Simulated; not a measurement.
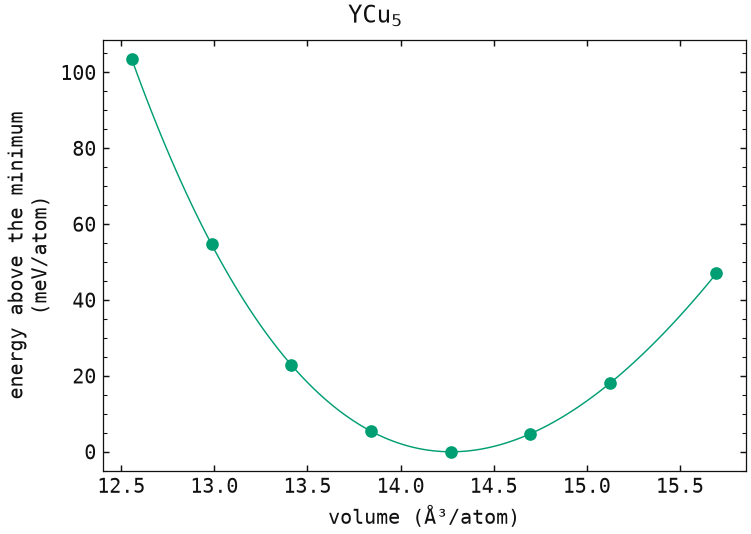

The picture above shows the energy above the minimum against volume for YCu₅, space group P6/mmm (No. 191).

Starting cell:
```
CELL_PARAMETERS angstrom
4.95647 0.00000 0.00000
-2.47824 4.29243 0.00000
0.00000 0.00000 4.02407
ATOMIC_POSITIONS crystal
Y 0.00000 0.00000 0.00000
Cu 0.50000 0.00000 0.50000
Cu 0.50000 0.50000 0.50000
Cu 0.00000 0.50000 0.50000
Cu 0.33333 0.66667 0.00000
Cu 0.66667 0.33333 0.00000
```

Computed with an electronic-structure code: third-order Birch-Murnaghan fit to density functional energies at scaled volumes of the given relaxed cell, shape and atoms relaxed at each volume (as far as symmetry leaves them free); energies count from the fitted minimum; plane waves with PAW datasets, Γ-centred k mesh. Level: PBEsol, no spin polarisation.

```
       setting     value
   wave cutoff    420 eV
        k mesh  12×12×10
   occupations  Gaussian
smearing width    0.1 eV
```

From this curve and the settings, what does the calculation give for the pressure at the same points?

The pressure falls from 21.83 GPa at volume 12.557 Å³/atom to −9.66 GPa at 15.696 Å³/atom, and changes sign near 14.27 Å³/atom.

```json
{"volume (Å³/atom)": "12.557", "pressure (GPa)": "21.83"}
{"volume (Å³/atom)": "12.985", "pressure (GPa)": "14.91"}
{"volume (Å³/atom)": "13.413", "pressure (GPa)": "9.08"}
{"volume (Å³/atom)": "13.841", "pressure (GPa)": "4.16"}
{"volume (Å³/atom)": "14.269", "pressure (GPa)": "0.02"}
{"volume (Å³/atom)": "14.697", "pressure (GPa)": "-3.48"}
{"volume (Å³/atom)": "15.125", "pressure (GPa)": "-6.44"}
{"volume (Å³/atom)": "15.696", "pressure (GPa)": "-9.66"}
```

Wall time of the runs with 6 atoms in the input, where recorded: PBEsol fixed-volume relaxation (7 runs), 2 to 2.9 min each; PBEsol cell relaxation, 3.5 min. They ran on one thread of Arm Neoverse V1 or Intel Xeon Platinum 8259CL (Skylake/Cascade Lake). Launch command: `dft run input.yaml --threads 1 --pin off --max-ram 2560MiB --backend cpu --events-out ev --progress --plain --runs-dir out`. Each time covers all that its run computed. The hosts were shared, and the program was a development build.
